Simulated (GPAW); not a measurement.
# HfC (Fm-3m) in GPAW: single point with PBE

Aim: the single point of HfC with PBE.

Everything below comes from runs of GPAW 26.7.0. Logs are shortened: lines on timing, memory, paths and dates and some standing lists are left out, and cuts for length are marked. The log counts tension as positive stress, the text compression.

## Step 1: The structure

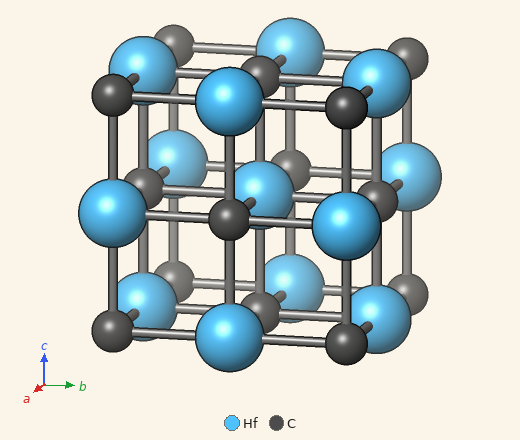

The structure, seen slightly off an axis (hafnium blue, carbon dark grey).

## Step 2: Single point, PBE

Contents of run.py:

```python
from ase import Atoms
from ase.dft.bandgap import bandgap
from ase.io import write
from ase.units import GPa
from gpaw import GPAW, PW

atoms = Atoms(['Hf', 'C'],
              cell=[[0.0, 2.325, 2.325],
                    [2.325, 0.0, 2.325],
                    [2.325, 2.325, 0.0]],
              scaled_positions=[[0.5, 0.5, 0.5],
                                [0.0, 0.0, 0.0]],
              pbc=True)

calc = GPAW(mode=PW(650),
            xc='PBE',
            kpts={'size': (8, 8, 8), 'gamma': True},
            occupations={'name': 'fermi-dirac', 'width': 0.05},
            nbands=18,
            maxiter=120,
            txt='gpaw.txt')
atoms.calc = calc
energy = atoms.get_potential_energy()
forces = atoms.get_forces()
stress = atoms.get_stress()
calc.write('gs.gpw')
write('result.traj', atoms)
print(f'Energy: {energy:.6f} eV')
print('Forces (eV/A):')
print(forces.round(4))
print('Stress (GPa):', (stress / GPa).round(3))
print('Fermi level:', round(calc.get_fermi_level(), 4), 'eV')
print(f'Gap: {bandgap(calc)[0]:.4f} eV, direct: {bandgap(calc, direct=True)[0]:.4f} eV')
```

Potentials or basis: GPAW PAW data sets (gpaw-data 1.2.1), pw.

The run is started by

```bash
> OMP_NUM_THREADS=1 python run.py
```

gpaw.txt:

```text
__  _  _
 | _ |_)|_||  |
 |__||  | ||/\| - 26.7.0

Input parameters:
  mode=PW(ecut=650.0),
  kpts=MonkhorstPack(size=(8, 8, 8), gamma=True),
  maxiter=120,
  nbands=18,
  occupations=Occupations(name='fermi-dirac', width=0.05),
  xc=XC(name='PBE')

Diagonalizing LCAO Hamiltonian
Converting LCAO to pw mode

               Hf

       C

Atoms  # Å, Bohr magnetons
|   | symbol |        x |        y |        z |    initial magnetic moments |
|---|--------|----------|----------|----------|-----------------------------|
| 0 |     Hf | 2.325000 | 2.325000 | 2.325000 | ( 0.0000,  0.0000,  0.0000) |
| 1 |      C | 0.000000 | 0.000000 | 0.000000 | ( 0.0000,  0.0000,  0.0000) |

Unit cell  # Å
| periodic |        x |        y |        z |  lengths |    angles |
|----------|----------|----------|----------|----------|-----------|
|      yes | 0.000000 | 2.325000 | 2.325000 | 3.288047 | 60.000000 |
|      yes | 2.325000 | 0.000000 | 2.325000 | 3.288047 | 60.000000 |
|      yes | 2.325000 | 2.325000 | 0.000000 | 3.288047 | 60.000000 |

Number of symmetries: 48
Symmetry operations  # r_c * U_cc + t_c -> r_c
|    | kind |            matrix            |
|----|------|------------------------------|
|  0 |  σ   |  1, 0, 0,  1, 0,-1,  1,-1, 0 |
|  1 |  C2  |  1, 0, 0,  1,-1, 0,  1, 0,-1 |
|  2 |  E   |  1, 0, 0,  0, 1, 0,  0, 0, 1 |
|  3 |  σ   |  1, 0, 0,  0, 0, 1,  0, 1, 0 |
|  4 |  C4  |  1, 0,-1,  1, 0, 0,  1,-1, 0 |
|  5 |  S6  |  1, 0,-1,  1,-1, 0,  1, 0, 0 |
|  6 |  σ   |  1, 0,-1,  0, 1,-1,  0, 0,-1 |
|  7 |  C3  |  1, 0,-1,  0, 0,-1,  0, 1,-1 |
|  8 |  S6  |  1,-1, 0,  1, 0, 0,  1, 0,-1 |
|  9 |  C4  |  1,-1, 0,  1, 0,-1,  1, 0, 0 |
| 10 |  C3  |  1,-1, 0,  0,-1, 1,  0,-1, 0 |
| 11 |  σ   |  1,-1, 0,  0,-1, 0,  0,-1, 1 |
| 12 |  σ   |  0, 1, 0,  1, 0, 0,  0, 0, 1 |
| 13 |  C4  |  0, 1, 0,  0, 1,-1, -1, 1, 0 |
| 14 |  C3  |  0, 1, 0,  0, 0, 1,  1, 0, 0 |
| 15 |  S6  |  0, 1, 0, -1, 1, 0,  0, 1,-1 |
| 16 |  C2  |  0, 1,-1,  1, 0,-1,  0, 0,-1 |
| 17 |  σ   |  0, 1,-1,  0, 1, 0, -1, 1, 0 |
| 18 |  S4  |  0, 1,-1,  0, 0,-1,  1, 0,-1 |
| 19 |  C4  |  0, 1,-1, -1, 1, 0,  0, 1, 0 |
| 20 |  C3  |  0, 0, 1,  1, 0, 0,  0, 1, 0 |
| 21 |  σ   |  0, 0, 1,  0, 1, 0,  1, 0, 0 |
| 22 |  S6  |  0, 0, 1,  0,-1, 1, -1, 0, 1 |
| 23 |  C4  |  0, 0, 1, -1, 0, 1,  0,-1, 1 |
| 24 |  S4  |  0, 0,-1,  1, 0,-1,  0, 1,-1 |
| 25 |  C3  |  0, 0,-1,  0, 1,-1,  1, 0,-1 |
| 26 |  C2  |  0, 0,-1,  0,-1, 0, -1, 0, 0 |
| 27 |  S6  |  0, 0,-1, -1, 0, 0,  0,-1, 0 |
| 28 |  S4  |  0,-1, 1,  1,-1, 0,  0,-1, 0 |
| 29 |  C4  |  0,-1, 1,  0, 0, 1, -1, 0, 1 |
| 30 |  C2  |  0,-1, 1,  0,-1, 0,  1,-1, 0 |
| 31 |  σ   |  0,-1, 1, -1, 0, 1,  0, 0, 1 |
| 32 |  C3  |  0,-1, 0,  1,-1, 0,  0,-1, 1 |
| 33 |  S6  |  0,-1, 0,  0, 0,-1, -1, 0, 0 |
| 34 |  S4  |  0,-1, 0,  0,-1, 1,  1,-1, 0 |
| 35 |  C2  |  0,-1, 0, -1, 0, 0,  0, 0,-1 |
| 36 |  C2  | -1, 1, 0,  0, 1, 0,  0, 1,-1 |
| 37 |  S6  | -1, 1, 0,  0, 1,-1,  0, 1, 0 |
| 38 |  S4  | -1, 1, 0, -1, 0, 1, -1, 0, 0 |
| 39 |  C3  | -1, 1, 0, -1, 0, 0, -1, 0, 1 |
| 40 |  S6  | -1, 0, 1,  0, 0, 1,  0,-1, 1 |
| 41 |  C2  | -1, 0, 1,  0,-1, 1,  0, 0, 1 |
| 42 |  C3  | -1, 0, 1, -1, 1, 0, -1, 0, 0 |
[... 64 lines left out ...]
      filter: 2.36  # [Å]
      core: 4.02  # [Å]
    projectors
    | kind |    occ | energy [eV] | rcut [Å] |
    |------|--------|-------------|----------|
    |   5s |  2.000 |     -66.831 |    1.397 |
    |   6s |  2.000 |      -5.097 |    1.397 |
    |   5p |  6.000 |     -35.599 |    1.307 |
    |   6p |  0.000 |      -1.401 |    1.307 |
    |   5d |  2.000 |      -2.699 |    1.334 |
    |    d |        |      24.513 |    1.334 |

    Using partial waves for Hf as LCAO basis

  C:
    name:    Carbon
    Z:       6.0
    valence: 4
    core:    2
    charge:  0.0  # [|e|]
    compensation charges:
      type: gauss
      rc: 0.20  # [Å]
      lmax: 2
    cutoffs:
      filter: 1.14  # [Å]
      core: 1.14  # [Å]
    projectors
    | kind |    occ | energy [eV] | rcut [Å] |
    |------|--------|-------------|----------|
    |   2s |  2.000 |     -13.751 |    0.635 |
    |   2p |  2.000 |      -5.284 |    0.635 |
    |    s |        |      13.461 |    0.635 |
    |    p |        |      21.927 |    0.635 |
    |    d |        |       0.000 |    0.635 |

    Using partial waves for C as LCAO basis

Reference energy: -410913.743391  # eV

eigensolver:
  PPCG
  Converge bands: occupied
  niter=2

density mixing:
  MSR1-Mixer
  Pratt-step length: 0.05
  Maximum mixing coefficient: 0.75
  Old densities: 10
  SVD Regularization: 0.005
  Good broyden scale: 1.0
  Trust region scale: 1.0
  Backstep threshold: 4.0
  History deletion threshold: 6.0
  Fourier metric: weight=20.0, sigma=0.015

occupation numbers:
  Fermi-Dirac:
    width: 0.0500  # eV

poisson solver:
  ecut: 5200.0  # eV

xc functional:
  name: PBE with 2 nearest neighbor stencil

convergence criteria:
- Maximum [total energy] change in last 3 cyles: 0.0005 eV / valence electron
- Maximum integral of absolute [dens]ity change: 0.0001 electrons / valence electron
- Maximum integral of absolute [eigenst]ate change: 4e-08 eV^2 / valence electron
maximum number of iterations: 120

SCF iterations
|iter     | |      energy | eigst |  dens |
|---------|-|-------------|-------|-------|
|iter:   1| |  -20.460605 | -0.37 |       |
|iter:   2| |  -19.866828 | -2.59 | -0.80 |
|iter:   3| |  -18.549043 | -1.58 | -0.87 |
|iter:   4| |  -18.563835 | -3.28 | -1.59 |
|iter:   5| |  -18.574674 | -3.28 | -1.80 |
|iter:   6| |  -18.574636 | -5.32 | -3.06 |
|iter:   7| |  -18.574636c| -6.60 | -3.63 |
|iter:   8| |  -18.574637c| -7.41c| -4.13c|

Converged in 8 steps
Energy contributions relative to reference atoms: (reference = -410913.743391)

Energy contributions:
  Kinetic:          20.443073
  Coulomb:         -21.116472
  Zero:             -0.384773
  External:          0.000000
  Xc:              -17.515235
  Entropy:          -0.002459
  Spinorbit:         0.000000
  ----------------------------
  Free energy:     -18.575866
  Extrapolated:    -18.574637

dipole moment: (-9.239753, -9.239753, -9.239753)  # |e|*Ang

Fermi level: 10.917
Eigenvalues  # (at kpt = [0.000, 0.000, 0.000])
| band index |      eig [eV] | occ [0-2] |
|------------|---------------|-----------|
|          0 |       -49.969 |     2.000 |
|          1 |       -18.620 |     2.000 |
|          2 |       -18.620 |     2.000 |
|          3 |       -18.620 |     2.000 |
|          4 |        -1.301 |     2.000 |
|          5 |        12.013 |     0.000 |
|          6 |        12.013 |     0.000 |
|          7 |        12.013 |     0.000 |
|          8 |        12.377 |     0.000 |
|          9 |        12.377 |     0.000 |
|         10 |        12.377 |     0.000 |
|         11 |        14.376 |     0.000 |
|         12 |        14.376 |     0.000 |
|        ... |               |           |
|         17 |        35.278 |     0.000 |

No gap
No difference between direct/indirect transitions

Forces  # eV/Ang
|        x |       y |       z |
|----------|---------|---------|
|  0.00000 | 0.00000 | 0.00000 |  # Hf   0
| -0.00000 | 0.00000 | 0.00000 |  # C    1

Stress tensor  # eV/Ang^3
|         x |         y |         z |
|-----------|-----------|-----------|
| -0.008746 |  0.000000 |  0.000000 |
|  0.000000 | -0.008746 |  0.000000 |
|  0.000000 |  0.000000 | -0.008746 |

# Writing to gs.gpw (mode='')
```

stdout:

```text
Energy: -18.574637 eV
Forces (eV/A):
[[ 0.  0.  0.]
 [-0.  0.  0.]]
Stress (GPa): [-1.401 -1.401 -1.401  0.     0.     0.   ]
Fermi level: 10.9169 eV
Gap: 0.0000 eV, direct: 0.0000 eV
```

Wall time 9.1 s (1 thread of Arm Neoverse V1, shared host); peak memory 0.15 GiB.

What came out:

```
Free energy            : -18.5759 eV
Pressure               : 1.4 GPa
Band gap on the k mesh : none (metal or under the smearing width)
```

Caveat: the cutoff is short for stress and forces, so pressures can be off by a GPa or more. The run has no spin-orbit coupling, so splittings on Hf are missing.
